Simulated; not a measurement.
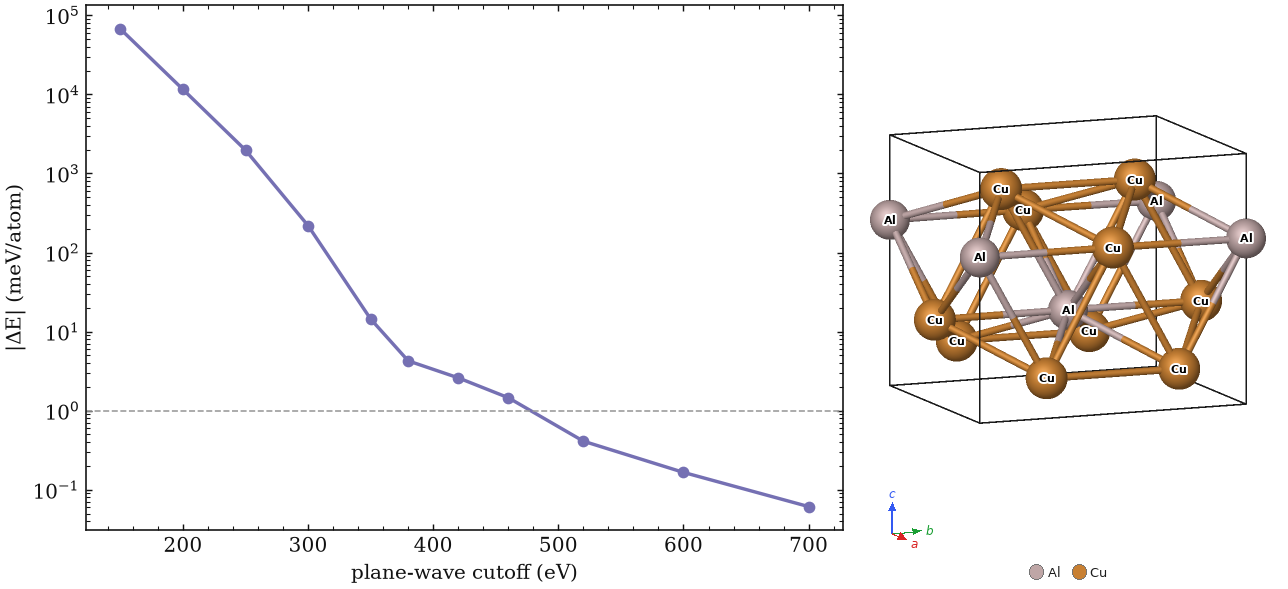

Beside the plot: the structure in its conventional cell.

One cell, run at 12 values of the plane-wave cutoff (density cutoff scaled with it).
AlCu$_{3}$ (Pmmn, 8 atoms in the cell); DFT PBE, scalar-relativistic, plane waves, PAW; 8×8×8 k-mesh, Gaussian smearing of 0.1 eV.
ΔE is the free energy less its value at the largest setting, 850 eV.
Dashed lines or grey bands mark the tolerance: 1 meV/atom.
Values: 150 eV, 200 eV, 250 eV, 300 eV, 350 eV, 380 eV, 420 eV, 460 eV, 520 eV, 600 eV, 700 eV and 850 eV.

Q: From which setting is the free energy converged to 1 meV/atom?

A: The free energy is within 1 meV/atom of the largest setting's value from 520 eV on. It is off by 67000 meV/atom at 150 eV, 14 meV/atom at 350 eV and 1.5 meV/atom at 460 eV (always above it). The smaller bases give higher energies, which fall towards the limit as the basis grows.

Timing: 12 timed runs behind this (PBE single point; inputs of 8 atoms) took 18 s to 1.8 min of wall time each (median 41 s), on 2 threads of Intel Xeon at 2.5 GHz (Skylake/Cascade Lake) or Intel Xeon at 2.7 GHz. The hosts were shared, and the program was a development build.
